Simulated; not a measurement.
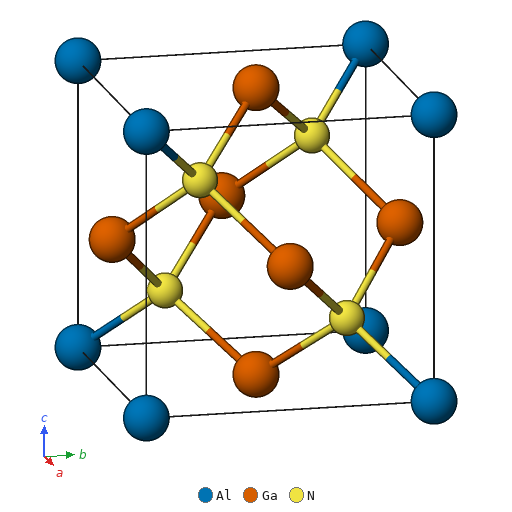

System: AlGa₃N₄, space group P-43m (No. 215). The picture shows the cell.

Starting cell:
```
CELL_PARAMETERS angstrom
4.46534 0.00000 0.00000
0.00000 4.46534 0.00000
0.00000 0.00000 4.46534
ATOMIC_POSITIONS crystal
Al 0.00000 0.00000 0.00000
Ga 0.50000 0.50000 0.00000
Ga 0.50000 0.00000 0.50000
Ga 0.00000 0.50000 0.50000
N 0.75535 0.75535 0.24465
N 0.75535 0.24465 0.75535
N 0.24465 0.75535 0.75535
N 0.24465 0.24465 0.24465
```

How it was computed, with an electronic-structure code: biaxial strain in the xy plane and strain along z of a crystal, fractional coordinates fixed, by plane-wave density functional theory with PAW datasets, free energies less that of the undisturbed cell, pressure positive in compression. Level: r2SCAN, no spin polarisation.

wave cutoff 500 eV; k mesh 6×6×6; occupations Gaussian; smearing width 0.05 eV; k shift (0, 0, 0) (mesh steps); start relaxed.

Describe the result: the map of the energy change and pressure over strain zz and strain xx = yy. The grid: strain zz −0.05, −0.025, 0, 0.025, 0.05 ; strain xx = yy −0.05, −0.025, 0, 0.025, 0.05.

At the origin the energy is lower than all eight neighbouring grid points, so a minimum lies at or close to the given structure. The energy change is least, 0 meV/atom, at strain zz of 0 and strain xx = yy of 0, and largest, 184 meV/atom, at strain zz of −0.05 and strain xx = yy of −0.05. Near the origin the softest direction lies along strain zz, turned by about 23° so that strain xx = yy takes the opposite sign; the curvature across the valley is 6.5 times that along it. The pressure is least, −21.47 GPa, at strain zz of 0.05 and strain xx = yy of 0.05, and largest, 42.40 GPa, at strain zz of −0.05 and strain xx = yy of −0.05.

Energy change (meV/atom); rows strain xx = yy, columns strain zz:
```json
{"": "-0.05", "-0.05": "184", "-0.025": "127", "0": "86", "0.025": "63", "0.05": "55"}
{"": "-0.025", "-0.05": "79", "-0.025": "42", "0": "20", "0.025": "13", "0.05": "19"}
{"": "0", "-0.05": "26", "-0.025": "6", "0": "0", "0.025": "6", "0.05": "25"}
{"": "0.025", "-0.05": "16", "-0.025": "11", "0": "18", "0.025": "36", "0.05": "64"}
{"": "0.05", "-0.05": "43", "-0.025": "52", "0": "70", "0.025": "97", "0.05": "134"}
```

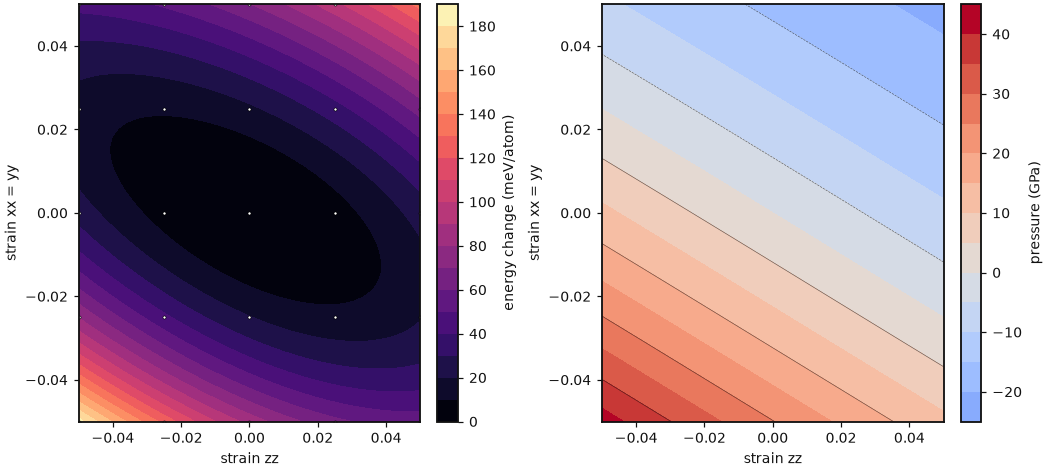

Timing: 25 of the runs behind this (r2SCAN single point; inputs of 8 atoms) took 5.4 to 20 s of wall time each (median 13 s), on 2 threads of Arm Neoverse V2. Launch command: `dft run input.yaml --threads 2 --pin off --max-ram 5120MiB --backend cpu --events-out ev --progress --plain --runs-dir out`. The hosts were shared, and the program was a development build.
